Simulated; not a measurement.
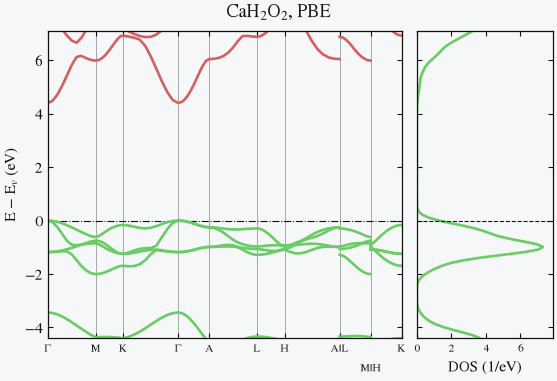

Band structure and density of states. Energies are counted from the top of the valence band. The DOS curve is built from the levels of the k mesh with Gaussians 0.55 eV wide, which also blur the band edges; ripples of that width can come from the mesh.

System: CaH$_{2}$O$_{2}$, space group P-3m1 (No. 164), 5 atoms in the cell, relaxed with r2SCAN+rVV10.

Space group P-3m1 (No. 164). a = 3.568 Å, b = 3.568 Å, c = 4.763 Å, α = 90.00°, β = 90.00°, γ = 120.00°
| atom | site | symmetry | x | y | z |
| --- | --- | --- | --- | --- | --- |
| Ca | 1a | -3m. | 0.0000 | 0.0000 | 0.0000 |
| H | 2d | 3m. | 0.3333 | 0.6667 | 0.5575 |
| O | 2d | 3m. | 0.3333 | 0.6667 | 0.7598 |

Computed with an electronic-structure code: PBE, built-in PAW set, no spin polarisation, no spin-orbit coupling, 12×12×6 k mesh, 420 eV cutoff, Fermi-Dirac smearing of 0.02 eV.

**Read off the fundamental gap and say whether it is direct.**

The material is gapped. The gap along this path is 4.40 eV and direct: both edges lie at Γ.

**Where is the tallest peak of the filled states in the window?**

Within the window shown, the tallest peak of the filled states lies 1.0 eV under the valence-band top, at about 7.3 states per eV and cell.

LDA, GGA and most meta-GGA functionals understate gaps. The cell is at 3 GPa in this functional.

The PBE band structure behind this (5 atoms in its input) needed 3.3 s (wall time) on 2 threads of AMD EPYC 7R13 (Zen 3). Launch command: `dft run input.yaml --threads 2 --pin off --max-ram 29491MiB --backend cpu --events-out ev --progress --plain --runs-dir out`. The host was shared, and the program was a development build.
